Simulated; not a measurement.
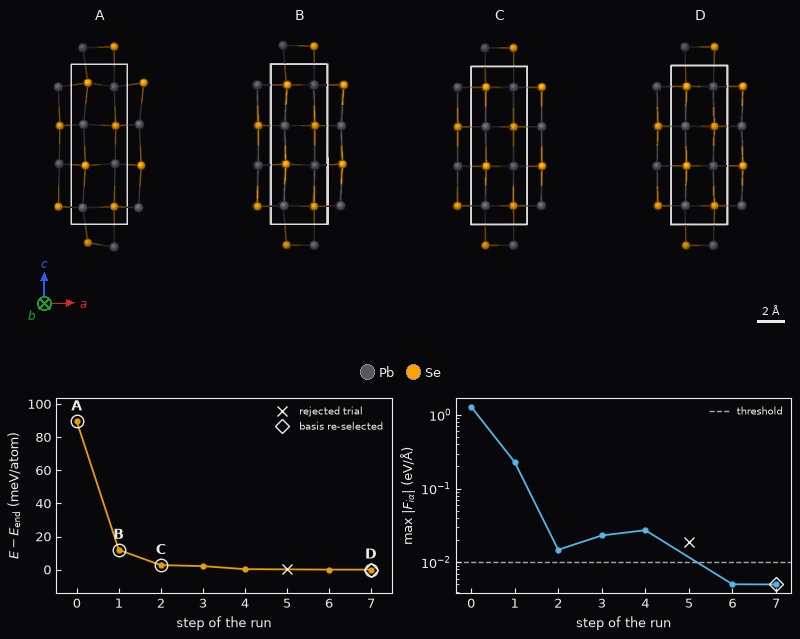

Frames of a relaxation of solid PbSe (built on the database structure type), marked on the history of the run. Style: ball-and-stick. Shown: the cell of the calculation, reduced to other axes, along the b axis. Lengths and directions refer to the drawn axes.

Case: shaken.

Theory: DFT, PBEsol, plane waves, PAW. Settings: plane-wave cutoff 420 eV; k-point mesh 2 × 4 × 4; occupations fermi dirac; smearing width 0.05 eV; no spin polarisation; cell and atoms relaxed; force threshold 0.01 eV/Å; at most 120 steps.

Question: Describe the path.

Answer: After 5 accepted moves (7 points after the start) the energy has fallen by 89.5 meV per atom. The largest force component goes from 1.3 to 0.005 eV/Å. Pressure: 2.56 GPa at the start and −0.02 GPa at the end. The line search rejected the trial step at point 5 of the run, counted from 0. The SCF was repeated once at an unchanged geometry on a basis and grid sized afresh for the cell, which shifted the energy by less than 0.05 meV per atom at most. The largest move relative to the cell is that of a Pb atom, 0.27 Å along [3 1 1]. By element the largest moves are Pb 0.27 Å, Se 0.25 Å. The drawn cell changes as follows: a 4.286 → 4.323 Å (+0.9 %), b 4.312 → 4.321 Å (+0.2 %), c 12.281 → 12.191 Å (−0.7 %), α 89.3° → 90.0°, γ 88.8° → 90.3°; the volume changes by +0.4 %. Some distances before and after: Pb–Se 2.785 → 3.182 Å, Pb–Se 2.721 → 3.047 Å, Pb–Se 2.637 → 2.945 Å, Pb–Se 3.234 → 2.945 Å. Bond angles that change, for instance: Pb–Se–Pb 166.8° → 179.8°, Se–Pb–Se 166.8° → 179.8°, Pb–Se–Pb 104.9° → 92.3°. The space group (tolerance 0.01 Å) goes from P1 (No. 1) to I4mm (No. 107). Energy changes below include the shifts from bases selected anew. From step 0 to 1: a Se atom moves most (0.20 Å), volume +2.6 %, energy −77.6 meV per atom. From step 1 to 2: a Se atom moves most (0.18 Å), volume −4.5 %, energy −9.2 meV per atom. From step 2 to 7: Pb atoms move most (0.06 Å), volume +2.4 %, energy −2.7 meV per atom.

| step | E − E(0), meV/atom | largest force component, eV/Å | pressure, GPa | volume, Å³/atom | note |
| --- | --- | --- | --- | --- | --- |
| 0 | 0.00 | 1.2984 | 2.56 | 28.360 |  |
| 1 | -77.56 | 0.2304 | -0.62 | 29.106 |  |
| 2 | -86.75 | 0.0148 | 1.12 | 27.786 |  |
| 3 | -87.35 | 0.0231 | 0.93 | 27.890 |  |
| 4 | -89.19 | 0.0273 | 0.04 | 28.470 |  |
| 5 | -89.04 | 0.0189 | -0.22 | 28.524 | rejected |
| 6 | -89.46 | 0.0050 | -0.02 | 28.466 |  |
| 7 | -89.47 | 0.0050 | -0.02 | 28.466 | same geometry, new basis |

The PBEsol relaxation behind this (8 atoms in its input) took 63 s on 4 threads of Arm Neoverse V1, with a peak memory of 0.78 GiB. Launch command: `dft run input.yaml --threads 4 --pin off --max-ram 4608MiB --backend cpu --events-out ev --progress --plain --runs-dir out`. The host was shared with other jobs. The program was a development build.
